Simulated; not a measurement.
System: CuI, space group F-43m (No. 216).

Structure:
```xyz
8
Lattice="-0.0023 0.0000 -6.0790 -4.2989 0.0000 0.0016 0.0000 8.5977 0.0000" Properties=species:S:1:pos:R:3 pbc="T T T"
Cu   -2.3085    3.2245   -4.4479
Cu   -0.1579    1.0744   -1.4093
Cu   -2.3071    7.5228   -4.4472
Cu   -0.1565    5.3738   -1.4085
I    -0.1595    3.2240   -5.9683
I    -2.3078    1.0749   -2.9280
I    -0.1584    7.5231   -5.9679
I    -2.3067    5.3735   -2.9276
```

Method: rigid opening of a crystal across a plane by lengthening cell vector c along the normal, one cut a cell, unrelaxed, by plane-wave density functional theory with PAW datasets, free energies less that of the undisturbed cell; scalar-relativistic. Level: PBE, no spin polarisation.

```csv
setting,value
wave cutoff,420 eV
k mesh,5×6×3
occupations,Gaussian
smearing width,0.05 eV
k shift,"(0, 0, 0) (mesh steps)"
start,relaxed
height of the cut,0 (fraction of cell vector c)
```

Predict the separation energy and traction against opening. The opening takes the values −0.30, 0.00, 0.25, 0.50, 0.75, 1.00, 1.50, 2.00, 3.00, 4.50, 6.00 Å.

The energy levels off at about 587 mJ/m², the work of separating the two rigid halves, or 294 mJ/m² for each new face on average. The energy rises on both sides of the starting structure, which is therefore the lowest of these points. The separation energy is 175.4 mJ/m² at opening −0.30 Å and 587.0 mJ/m² at 6.00 Å; the lowest computed point is at opening 0.00 Å (0.0 mJ/m²), in a single well. The traction goes from −13.92 GPa at opening −0.30 Å to 0.00 GPa at 6.00 Å, not monotonically, with a high of 4.77 GPa at 0.50 Å.

```csv
opening (Å),separation energy (mJ/m²),traction (GPa)
-0.30,175.4,-13.92
0.00,0.0,0.00
0.25,59.8,4.02
0.50,174.0,4.77
0.75,287.0,4.15
1.00,378.7,3.17
1.50,492.2,1.51
2.00,543.5,0.65
3.00,576.0,0.14
4.50,585.5,0.02
6.00,587.0,0.00
```

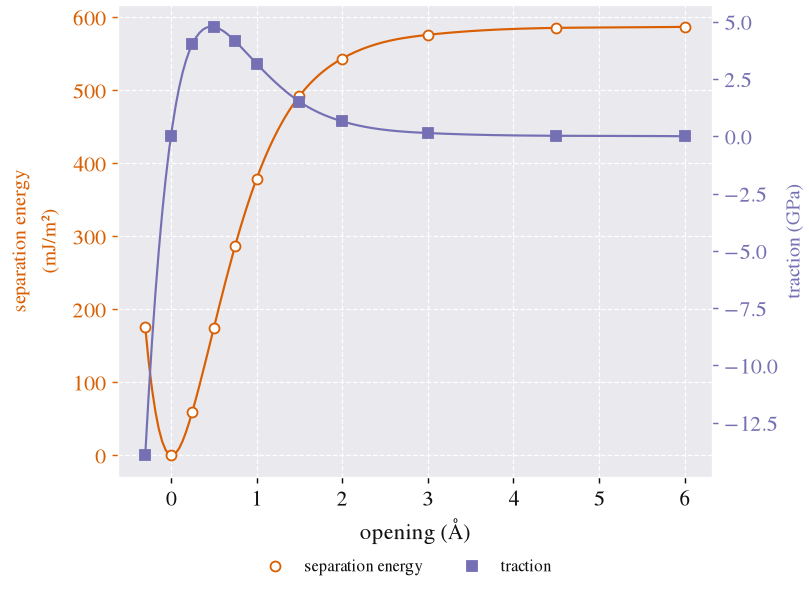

Note: odd k mesh can miss points on the zone edge.

Cost: 11 of the runs behind this (PBE single point; inputs of 8 atoms) needed 24 to 56 s of wall time each (median 41 s), on 2 threads of AMD EPYC 7B13 (Zen 3). Launch command: `dft run input.yaml --threads 2 --pin off --max-ram 5120MiB --backend cpu --events-out ev --progress --plain --runs-dir out`. The hosts were shared with other jobs. The program was a development build.
